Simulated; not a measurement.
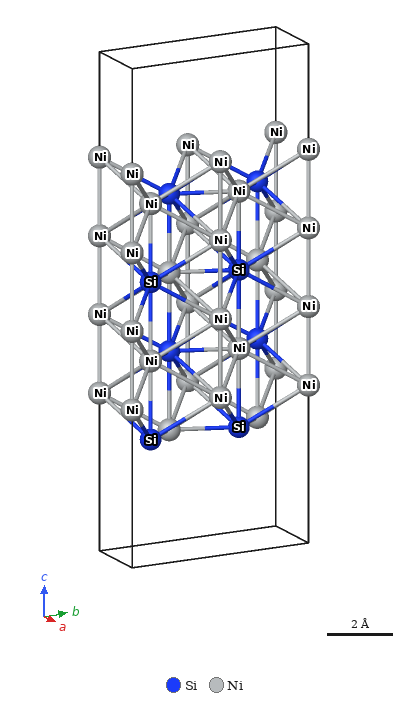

*The input geometry (ball-and-stick view of the 1 × 2 repeat of the cell, with the vacuum cut short, seen slightly off an axis). An atom can appear more than once, as a periodic image.*

Ni2Si: geometry relaxation (part 1 of 3)

The run: geometry relaxation of Ni2Si (slab, 12 atoms in the cell). Method and program: DFT PBEsol, scalar-relativistic, plane waves, PAW, no spin polarisation.

The structure derives from an entry of the Crystallography Open Database. The input holds or restrains some coordinates. It belongs to a series of runs on one base structure; here: clean slab, lower half held.

### Input file
```yaml
crystal:
  lattice:
    - [3.8684636528, 0.0, 0.0]
    - [-1.9342318264, 3.350187797, 0.0]
    - [0.0, 0.0, 25.6047242021]
  atoms:
    - { symbol: Si, position: [0.6666666667, 0.3333333333, 0.3319699885] }
    - { symbol: Ni, position: [0.3333333333, 0.6666666667, 0.3319699885] }
    - { symbol: Ni, position: [0.0, 0.0, 0.3799785632] }
    - { symbol: Si, position: [0.3333333333, 0.6666666667, 0.4279871379] }
    - { symbol: Ni, position: [0.6666666667, 0.3333333333, 0.4279871379] }
    - { symbol: Ni, position: [0.0, 0.0, 0.4759957126] }
    - { symbol: Si, position: [0.6666666667, 0.3333333333, 0.5240042874] }
    - { symbol: Ni, position: [0.3333333333, 0.6666666667, 0.5240042874] }
    - { symbol: Ni, position: [0.0, 0.0, 0.5720128621] }
    - { symbol: Si, position: [0.3333333333, 0.6666666667, 0.6200214368] }
    - { symbol: Ni, position: [0.6666666667, 0.3333333333, 0.6200214368] }
    - { symbol: Ni, position: [0.0, 0.0, 0.6680300115] }
basis:
  ecutwfc: 420
kpoints:
  mp_grid: { grid: [9, 9, 1] }
hamiltonian:
  xc: pbesol
scf:
  occupations: { method: gaussian, width: 0.1 }
output:
  forces: true
  eigenvalues: true
relax:
  adjacent_minimum: "off"
  f_tol: 0.03
  max_steps: 70
  constraints: [{ sites: [0, 1, 2, 3, 4, 5] }]
efield:
  axis: 3
  dipole_correction: true
  ramp_width: 0.04
```

Run on 4 threads of Intel Xeon @ 2.90GHz (Ice Lake), 32 GiB of memory available, shared host.

Command:
```bash
dft run input.yaml --threads 4 --pin off --max-ram 10240MiB --backend cpu --events-out ev --progress --plain --runs-dir out
```

### The program's output
```
Engine: dft, x86_64-unknown-linux-gnu
Pseudopotentials: kind: paw
Pseudopotential: Si, paw, valence charge 4, recommended cutoff 420 eV (normal), Si.paw
Pseudopotential: Ni, paw, valence charge 18, recommended cutoff 420 eV (normal), Ni.paw
Functional definition: PBEsol
  exchange = pbesol_x
  correlation = pbesol_c
Crystal: 12 atoms, lattice volume = 331.839 Å³
Basis set: ecut = 420 eV, 6505 PW (Γ), exchange–correlation on 54×54×360 points (8 copies of the dense FFT grid, shifted against one another)
Bands: 96, of which v1, the nominal top of the filled ones, is band 80 counted from 1 (79 counted from 0)
Symmetry: 6 space group operations
Space group: P3m1 (ITA 156), of the structure as read, at distance tolerance 6.9e-5 Å
k-points: 12 of 81 (time reversal used)
Non-local potential: Si, projectors of the file, l = 0: 2, l = 1: 2, l = 2: 2
Non-local potential: Ni, projectors of the file, l = 0: 3, l = 1: 2, l = 2: 3, l = 3: 1
PAW form: soft (Blöchl's): semilocal exchange-correlation on the pseudo side does not see the compensation charge
PAW frozen core: Si, regenerated for the run's functional, and the local potential with it (the file was generated under x = pbe(κ = 0.804, μ = 0.2195149727645171), c = pbe(β = 0.06672455060314922))
PAW frozen core: Ni, regenerated for the run's functional, and the local potential with it (the file was generated under x = pbe(κ = 0.804, μ = 0.2195149727645171), c = pbe(β = 0.06672455060314922))
PAW one-centre angular grid: Si, 110 points (default); XC on 64 Gauss nodes
PAW one-centre angular grid: Ni, 590 points (default); XC on 64 Gauss nodes
Initial density: superposition of atomic densities (neutral atoms: chi_scale 0, normalization atom), corrected by the library's trained network
Initial wavefunctions: pseudopotential atomic-orbital guess
Functional: x = pbesol(κ = 0.804, μ = 0.12345679012345678), c = pbesol(β = 0.046)
SCF iter   1: F=—  HF=-48928.905627 eV  |F-HF|=—  |Δ(HF+E_count)|=         —  Δρ=1.69e-2  dr2=3.17e0  ethr=1.77e-3  p=0.055 e·Å  D=2.99e-2 V/Å  ΔV_dip=-0.77 eV  dr2_dipole=1.24e0  V_vac-E_F(+/−)=4.14/4.91 eV  ⟨swp⟩=9.9  Hψ=5788  notcnv=0  defer=23
efield: sawtooth ramp at fractional position 0.9800 (placed from the atoms, in the widest stretch of the axis that holds none; the zero of the levels goes with the place), width 0.0400; the density the first Hamiltonian is built on has a dipole p = 0.055 e·Å; the dipole correction subtracts the counter field D = 2.99e-2 V/Å, which shifts the + side's vacuum level by -0.77 eV against the − side's; the planar-averaged density in the ramp window peaks in size at 1.7e-5 e/Å³
preconditioner: auto → LDOS  [metal: Δε(μ)=0.078 eV  Ē_g=6.540 eV  σ=0.100 eV  W_gap=0.42  n_scr=96 (ndim 8)  ℏωp=20.0 eV  f_vac=0.555  D(μ)=6.60/eV (n_scr^D=32)  β→1.0]
SCF iter   2: F=—  HF=-48928.966808 eV  |F-HF|=—  |Δ(HF+E_count)|=   6.12e-2  Δρ=2.34e-2  dr2=1.62e0  ethr=1.77e-3  p=0.027 e·Å  D=1.46e-2 V/Å  ΔV_dip=-0.37 eV  dr2_dipole=3.38e-1  V_vac-E_F(+/−)=4.23/4.61 eV  ⟨swp⟩=2.6  Hψ=1871  notcnv=0  defer=102
SCF iter   3: F=—  HF=-48928.811465 eV  |F-HF|=—  |Δ(HF+E_count)|=   1.55e-1  Δρ=6.91e-3  dr2=1.71e-1  ethr=1.01e-3  p=0.034 e·Å  D=1.87e-2 V/Å  ΔV_dip=-0.48 eV  dr2_dipole=4.96e-2  V_vac-E_F(+/−)=4.18/4.66 eV  ⟨swp⟩=2.0  Hψ=1542  notcnv=0  defer=102
SCF iter   4: F=—  HF=-48928.801174 eV  |F-HF|=—  |Δ(HF+E_count)|=   1.03e-2  Δρ=1.80e-3  dr2=1.40e-2  ethr=1.07e-4  p=0.039 e·Å  D=2.14e-2 V/Å  ΔV_dip=-0.55 eV  dr2_dipole=1.77e-3  V_vac-E_F(+/−)=4.13/4.68 eV  ⟨swp⟩=2.0  Hψ=1750  notcnv=0  defer=102
SCF iter   5: F=—  HF=-48928.802219 eV  |F-HF|=—  |Δ(HF+E_count)|=   1.05e-3  Δρ=1.57e-3  dr2=6.24e-3  ethr=8.76e-6  p=0.040 e·Å  D=2.18e-2 V/Å  ΔV_dip=-0.56 eV  dr2_dipole=3.64e-4  V_vac-E_F(+/−)=4.11/4.67 eV  ⟨swp⟩=2.0  Hψ=1712  notcnv=0  defer=102
SCF iter   6: F=—  HF=-48928.802228 eV  |F-HF|=—  |Δ(HF+E_count)|=   8.48e-6  Δρ=3.52e-4  dr2=3.25e-4  ethr=3.90e-6  p=0.040 e·Å  D=2.21e-2 V/Å  ΔV_dip=-0.56 eV  dr2_dipole=1.33e-5  V_vac-E_F(+/−)=4.10/4.67 eV  ⟨swp⟩=2.0  Hψ=1532  notcnv=0  defer=102
SCF iter   7: F=—  HF=-48928.802465 eV  |F-HF|=—  |Δ(HF+E_count)|=   2.37e-4  Δρ=2.18e-4  dr2=1.60e-4  ethr=2.03e-7  p=0.041 e·Å  D=2.21e-2 V/Å  ΔV_dip=-0.57 eV  dr2_dipole=2.65e-6  V_vac-E_F(+/−)=4.10/4.67 eV  ⟨swp⟩=2.7  Hψ=1739  notcnv=0  defer=102
SCF iter   8: F=-48928.802543 eV  HF=-48928.802546 eV  |F-HF|=3.56e-6  |Δ(HF+E_count)|=   8.13e-5  Δρ=6.07e-5  dr2=2.04e-5  ethr=1.41e-8  p=0.041 e·Å  D=2.22e-2 V/Å  ΔV_dip=-0.57 eV  dr2_dipole=2.77e-7  V_vac-E_F(+/−)=4.10/4.67 eV  ⟨swp⟩=15.4  Hψ=6753  notcnv=0
SCF 1 converged in 8 iterations: F = -48928.802543 eV  dr2 = 2.04e-5
  greatest PAW one-centre occupation: 1.002 electrons in one spin orbital (limit 2), on the Ni atom at site 11 (counted from 0), in its partial waves of l = 1
relax step   1: F+E_penalty+E_count = -48928.80254291 eV  Δ(F+E_penalty+E_count) = +0.000e0 eV  max|allowed force component| = 1.307e0 eV/Å  Δτ_max = 0.0000 Å  (8 SCF iters, dr2 threshold 2.25e-5 eV, accepted)
Initial density: handed on by an earlier stage of this run
Initial wavefunctions: those handed on with the density
iter 1 solved again at ethr=1.68e-4 eV; its pass at ethr=3.10e-3 eV (dr2=2.70e-1 eV) is discarded
SCF iter   1: F=—  HF=-48928.943160 eV  |F-HF|=—  |Δ(HF+E_count)|=         —  Δρ=6.94e-3  dr2=2.25e-1  ethr=1.68e-4  p=0.041 e·Å  D=2.22e-2 V/Å  ΔV_dip=-0.57 eV  dr2_dipole=3.39e-2  V_vac-E_F(+/−)=4.10/4.66 eV  ⟨swp⟩=2.0  Hψ=3864  notcnv=0  defer=101
efield: sawtooth ramp at fractional position 0.9800 (handed on by an earlier solve), width 0.0400; the density the first Hamiltonian is built on has a dipole p = 0.041 e·Å; the dipole correction subtracts the counter field D = 2.22e-2 V/Å, which shifts the + side's vacuum level by -0.57 eV against the − side's; the planar-averaged density in the ramp window peaks in size at 1.3e-5 e/Å³
preconditioner: auto → LDOS  [metal: Δε(μ)=0.015 eV  Ē_g=6.583 eV  σ=0.100 eV  W_gap=0.09  n_scr=96 (ndim 8)  ℏωp=20.0 eV  f_vac=0.558  D(μ)=10.26/eV (n_scr^D=84)  β→1.0]
SCF iter   2: F=—  HF=-48928.930010 eV  |F-HF|=—  |Δ(HF+E_count)|=   1.32e-2  Δρ=4.28e-3  dr2=1.13e-1  ethr=1.40e-4  p=0.043 e·Å  D=2.35e-2 V/Å  ΔV_dip=-0.60 eV  dr2_dipole=2.26e-2  V_vac-E_F(+/−)=4.06/4.67 eV  ⟨swp⟩=2.0  Hψ=1754  notcnv=0  defer=101
SCF iter   3: F=—  HF=-48928.925329 eV  |F-HF|=—  |Δ(HF+E_count)|=   4.68e-3  Δρ=4.21e-3  dr2=6.09e-2  ethr=7.06e-5  p=0.040 e·Å  D=2.21e-2 V/Å  ΔV_dip=-0.56 eV  dr2_dipole=1.04e-2  V_vac-E_F(+/−)=4.10/4.67 eV  ⟨swp⟩=2.0  Hψ=1707  notcnv=0  defer=101
SCF iter   4: F=—  HF=-48928.923312 eV  |F-HF|=—  |Δ(HF+E_count)|=   2.02e-3  Δρ=1.90e-3  dr2=1.03e-2  ethr=3.81e-5  p=0.039 e·Å  D=2.12e-2 V/Å  ΔV_dip=-0.54 eV  dr2_dipole=1.65e-6  V_vac-E_F(+/−)=4.13/4.68 eV  ⟨swp⟩=2.0  Hψ=1691  notcnv=0  defer=101
SCF iter   5: F=—  HF=-48928.923565 eV  |F-HF|=—  |Δ(HF+E_count)|=   2.53e-4  Δρ=8.77e-4  dr2=2.54e-3  ethr=6.46e-6  p=0.039 e·Å  D=2.10e-2 V/Å  ΔV_dip=-0.54 eV  dr2_dipole=1.07e-5  V_vac-E_F(+/−)=4.14/4.68 eV  ⟨swp⟩=2.0  Hψ=1618  notcnv=0  defer=101
SCF iter   6: F=—  HF=-48928.924185 eV  |F-HF|=—  |Δ(HF+E_count)|=   6.19e-4  Δρ=4.51e-4  dr2=6.33e-4  ethr=1.59e-6  p=0.038 e·Å  D=2.06e-2 V/Å  ΔV_dip=-0.53 eV  dr2_dipole=2.74e-5  V_vac-E_F(+/−)=4.15/4.68 eV  ⟨swp⟩=1.3  Hψ=1078  notcnv=0  defer=101
SCF iter   7: F=—  HF=-48928.924377 eV  |F-HF|=—  |Δ(HF+E_count)|=   1.92e-4  Δρ=1.02e-4  dr2=4.40e-5  ethr=3.96e-7  p=0.037 e·Å  D=2.03e-2 V/Å  ΔV_dip=-0.52 eV  dr2_dipole=1.06e-5  V_vac-E_F(+/−)=4.15/4.68 eV  ⟨swp⟩=2.0  Hψ=1445  notcnv=0  defer=101
SCF iter   8: F=-48928.924400 eV  HF=-48928.924403 eV  |F-HF|=2.91e-6  |Δ(HF+E_count)|=   2.63e-5  Δρ=6.64e-5  dr2=1.29e-5  ethr=2.75e-8  p=0.037 e·Å  D=2.03e-2 V/Å  ΔV_dip=-0.52 eV  dr2_dipole=9.01e-8  V_vac-E_F(+/−)=4.16/4.68 eV  ⟨swp⟩=13.6  Hψ=5561  notcnv=0
SCF 2 converged in 8 iterations: F = -48928.924400 eV  dr2 = 1.29e-5
relax step   2: F+E_penalty+E_count = -48928.92439997 eV  Δ(F+E_penalty+E_count) = -1.219e-1 eV  max|allowed force component| = 9.444e-1 eV/Å  Δτ_max = 0.0812 Å  (8 SCF iters, dr2 threshold 1.00e-4 eV, accepted)
iter 1 solved again at ethr=1.45e-4 eV; its pass at ethr=3.10e-3 eV (dr2=2.32e-1 eV) is discarded
SCF iter   1: F=—  HF=-48929.144566 eV  |F-HF|=—  |Δ(HF+E_count)|=         —  Δρ=9.16e-3  dr2=2.37e-1  ethr=1.45e-4  p=0.037 e·Å  D=2.03e-2 V/Å  ΔV_dip=-0.52 eV  dr2_dipole=9.68e-4  V_vac-E_F(+/−)=4.16/4.68 eV  ⟨swp⟩=1.9  Hψ=4511  notcnv=0  defer=98
efield: sawtooth ramp at fractional position 0.9800 (handed on by an earlier solve), width 0.0400; the density the first Hamiltonian is built on has a dipole p = 0.037 e·Å; the dipole correction subtracts the counter field D = 2.03e-2 V/Å, which shifts the + side's vacuum level by -0.52 eV against the − side's; the planar-averaged density in the ramp window peaks in size at 1.7e-5 e/Å³
preconditioner: auto → LDOS  [metal: Δε(μ)=0.076 eV  Ē_g=6.633 eV  σ=0.100 eV  W_gap=0.40  n_scr=96 (ndim 8)  ℏωp=20.0 eV  f_vac=0.560  D(μ)=10.08/eV (n_scr^D=84)  β→1.0]
SCF iter   2: F=—  HF=-48929.129779 eV  |F-HF|=—  |Δ(HF+E_count)|=   1.48e-2  Δρ=6.08e-3  dr2=1.88e-1  ethr=1.45e-4  p=0.030 e·Å  D=1.66e-2 V/Å  ΔV_dip=-0.43 eV  dr2_dipole=4.72e-2  V_vac-E_F(+/−)=4.22/4.64 eV  ⟨swp⟩=2.0  Hψ=2016  notcnv=0  defer=98
SCF iter   3: F=—  HF=-48929.113356 eV  |F-HF|=—  |Δ(HF+E_count)|=   1.64e-2  Δρ=5.99e-3  dr2=1.48e-1  ethr=1.18e-4  p=0.030 e·Å  D=1.63e-2 V/Å  ΔV_dip=-0.42 eV  dr2_dipole=2.80e-2  V_vac-E_F(+/−)=4.23/4.65 eV  ⟨swp⟩=2.0  Hψ=1751  notcnv=0  defer=98
SCF iter   4: F=—  HF=-48929.109106 eV  |F-HF|=—  |Δ(HF+E_count)|=   4.25e-3  Δρ=3.87e-3  dr2=7.44e-2  ethr=9.27e-5  p=0.030 e·Å  D=1.61e-2 V/Å  ΔV_dip=-0.41 eV  dr2_dipole=1.41e-2  V_vac-E_F(+/−)=4.24/4.65 eV  ⟨swp⟩=1.3  Hψ=1147  notcnv=0  defer=95
SCF iter   5: F=—  HF=-48929.108813 eV  |F-HF|=—  |Δ(HF+E_count)|=   2.93e-4  Δρ=8.32e-4  dr2=2.01e-3  ethr=4.65e-5  p=0.023 e·Å  D=1.24e-2 V/Å  ΔV_dip=-0.32 eV  dr2_dipole=1.18e-6  V_vac-E_F(+/−)=4.34/4.66 eV  ⟨swp⟩=1.9  Hψ=1422  notcnv=0  defer=95
SCF iter   6: F=—  HF=-48929.109929 eV  |F-HF|=—  |Δ(HF+E_count)|=   1.12e-3  Δρ=1.42e-3  dr2=5.87e-3  ethr=1.26e-6  p=0.023 e·Å  D=1.25e-2 V/Å  ΔV_dip=-0.32 eV  dr2_dipole=2.26e-4  V_vac-E_F(+/−)=4.34/4.66 eV  ⟨swp⟩=2.9  Hψ=2302  notcnv=0  defer=97
SCF iter   7: F=—  HF=-48929.109921 eV  |F-HF|=—  |Δ(HF+E_count)|=   7.64e-6  Δρ=2.85e-4  dr2=3.69e-4  ethr=1.26e-6  p=0.021 e·Å  D=1.16e-2 V/Å  ΔV_dip=-0.30 eV  dr2_dipole=7.22e-5  V_vac-E_F(+/−)=4.36/4.66 eV  ⟨swp⟩=2.1  Hψ=1522  notcnv=0  defer=97
SCF iter   8: F=—  HF=-48929.109975 eV  |F-HF|=—  |Δ(HF+E_count)|=   5.44e-5  Δρ=1.99e-4  dr2=1.22e-4  ethr=2.31e-7  p=0.021 e·Å  D=1.17e-2 V/Å  ΔV_dip=-0.30 eV  dr2_dipole=1.21e-5  V_vac-E_F(+/−)=4.36/4.66 eV  ⟨swp⟩=2.1  Hψ=1508  notcnv=0  defer=97
SCF iter   9: F=-48929.109974 eV  HF=-48929.109980 eV  |F-HF|=5.53e-6  |Δ(HF+E_count)|=   4.19e-6  Δρ=7.49e-5  dr2=2.19e-5  ethr=3.48e-8  p=0.022 e·Å  D=1.17e-2 V/Å  ΔV_dip=-0.30 eV  dr2_dipole=2.15e-8  V_vac-E_F(+/−)=4.36/4.66 eV  ⟨swp⟩=13.6  Hψ=6518  notcnv=0
SCF 3 converged in 9 iterations: F = -48929.109974 eV  dr2 = 2.19e-5
relax step   3: F+E_penalty+E_count = -48929.10997411 eV  Δ(F+E_penalty+E_count) = -1.856e-1 eV  max|allowed force component| = 3.336e-1 eV/Å  Δτ_max = 0.1959 Å  (9 SCF iters, dr2 threshold 5.57e-5 eV, accepted)
```
